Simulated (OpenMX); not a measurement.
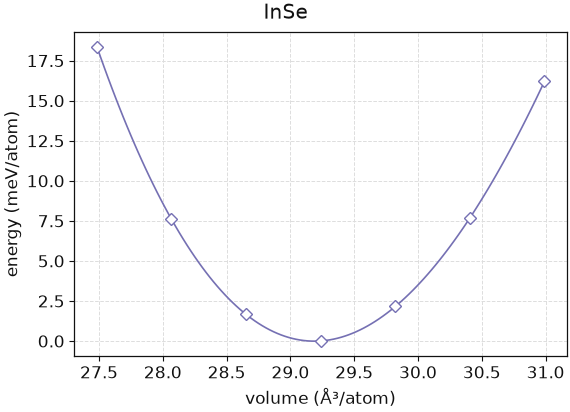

The plot gives the computed energy against volume for InSe, space group R3m (No. 160).

Cell as given: a = 8.750 Å, b = 8.750 Å, c = 8.750 Å, α = 26.43°, β = 26.43°, γ = 26.43°; 4 atoms.

Method: DFT in numerical atomic orbitals with pseudopotentials, no spin polarisation; energies at scaled volumes of the given cell, shape and fractions fixed, counted from the fit's minimum, third-order Birch-Murnaghan fit (OpenMX 3.8.5). Level: LDA.

k mesh 9×9×9; occupations Fermi–Dirac; smearing width 0.05 eV; potentials OpenMX 2013 LDA set; program settings basis standard, basis files In In7.0-s3p2d2, basis files Se Se7.0-s3p2d2, grid cutoff 6802.85 eV, grid points 45-45-45.

Tabulate the plotted points.

```tsv
volume (Å³/atom)	energy (meV/atom)
27.48	18.37
28.07	7.61
28.65	1.66
29.24	0.03
29.82	2.17
30.41	7.66
30.99	16.20
```

Limits of the calculation: few d functions beyond semicore; the atomic fractions, and in a volume scan the shape, are frozen while scaling, which makes layered, chain and framework solids too stiff.

Run times: 7 of the runs behind this (LDA single point; inputs of 4 atoms) took 3 to 3.6 min of wall time each (median 3.3 min), on one thread of Intel Xeon Platinum 8488C (Sapphire Rapids). Launch command: `openmx InSe.dat -nt 1 > InSe.std`. The hosts were shared, so the times are rough.
